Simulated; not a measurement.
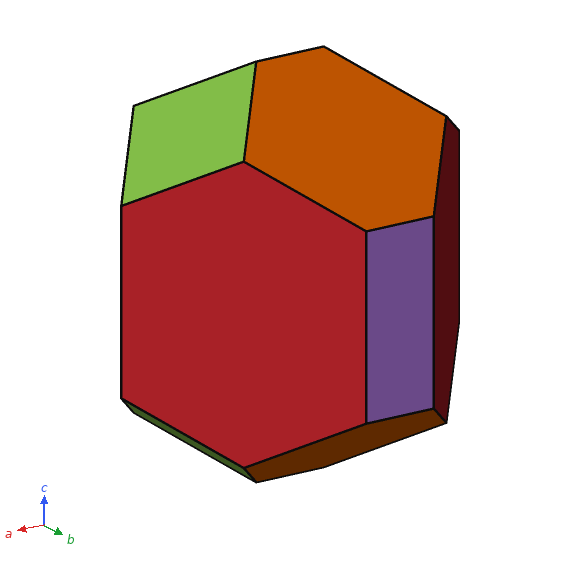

The shape was computed with the Donnay–Harker form of the Bravais–Friedel law: planes with larger spacing d grow more slowly and so show as larger faces; centring, glide planes and screw axes halve or divide d. Faces of one form share a colour. Cell of CuSe₂: space group Pnnm (No. 58), a = 5.043 Å, b = 6.175 Å, c = 3.769 Å, α = 90.00°, β = 90.00°, γ = 90.00°. Source: the end point of a relaxation with DFT r2SCAN, scalar-relativistic, plane waves, PAW. Forms under 0.4 % of the area are left out.

**Index the forms that can be seen.**

red: {110} (d = 3.91 Å, 51 % of the area); orange: {011} (d = 3.22 Å, 28 % of the area); green: {101} (d = 3.02 Å, 15 % of the area); purple: {020} (d = 3.09 Å, 6 % of the area).

The r2SCAN cell relaxation behind this (6 atoms in its input) took 1.8 min (wall time) on 4 threads of Intel Xeon Platinum 8259CL (Skylake/Cascade Lake), with a peak memory of 1.3 GiB. The host was shared, so the time is rough. The program was a development build.
